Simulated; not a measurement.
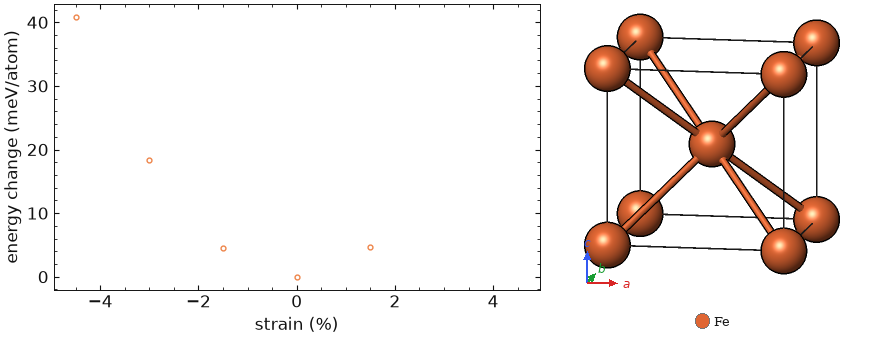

The picture above shows the energy change against strain for Fe, space group Im-3m (No. 229). The cell is drawn beside the plot.

Cell as given: a = 2.832 Å, b = 2.832 Å, c = 2.832 Å, α = 90.00°, β = 90.00°, γ = 90.00°; 2 atoms.

How it was computed, with an electronic-structure code: energy, stress and cell of a relaxed crystal along a series of strains, atoms and what the cell freedom names relaxed within the symmetry; plane waves with PAW datasets, Γ-centred k mesh; energies extrapolated to zero smearing. Level: PBE, collinear spin. The state reached is ferromagnetic.

wave cutoff 420 eV; k mesh 14×14×14; occupations Gaussian; smearing width 0.1 eV; strain kind biaxial in the ab plane; cell freedom length and tilt of c free.

The points at strain 3.0 % and 4.5 % are left out of the plot. What values does the calculation give there?

| strain (%) | energy change (meV/atom) |
| --- | --- |
| 3.0 | 18.07 |
| 4.5 | 37.91 |

Wall-clock times with 2 atoms in the input: PBE single point, 7.6 s; PBE cell relaxation (6 runs), 62 s to 2 min each. They ran on one thread (processor not recorded). Each time covers all that its run computed. The program was a development build.
